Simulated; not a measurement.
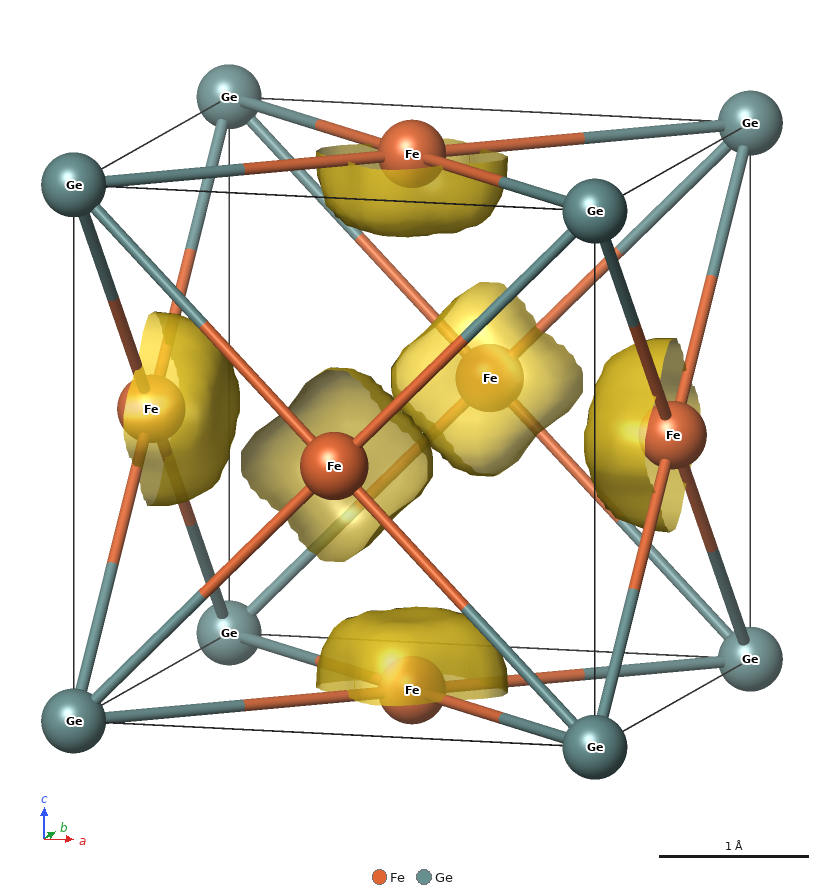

The picture shows: Fe₃Ge. Density of the Kohn–Sham states from −1.2 to 0.0 eV about the Fermi level (the filled states just under the Fermi level), scaled to one electron a cell: yellow surface at 0.08 1/Å³, in the conventional cell seen slightly off an axis.

Space group Pm-3m; the calculation finds a residual pressure of about −3 GPa at this fixed cell; spin-polarised. Net moment 6.5 μB in the 4-atom cell of the calculation; not all magnetic orders were tried. The cell comes from a database of computed structures, not from a measurement.

Computed with DFT PBE, scalar-relativistic, plane waves, PAW.

In a PAW calculation such maps are meaningful between the atoms, not at the nuclei.

**Which atoms and orbitals make up these states?**

Projected on a minimal set of atomic orbitals (Löwdin), they are Fe 3d (95 %).
- In space (atomic cells sized by Bader volumes) the density divides as Fe about 95 % and Ge little.
- It nearly vanishes midway along the shortest Fe–Ge contact.
- Its net spin polarisation is −19 % (up less down).
- Little of the density lies between the atoms' surroundings.

Of two timed runs behind this (inputs of 4 atoms), the shorter took 13 s of wall time and the longer 42 s, on 2 threads of Arm Neoverse N1. Launch command: `dft run input.yaml --threads 2 --pin off --max-ram 4096MiB --backend cpu --events-out ev --progress --plain --runs-dir out`. The hosts were shared, so the times are rough. The program was a development build.
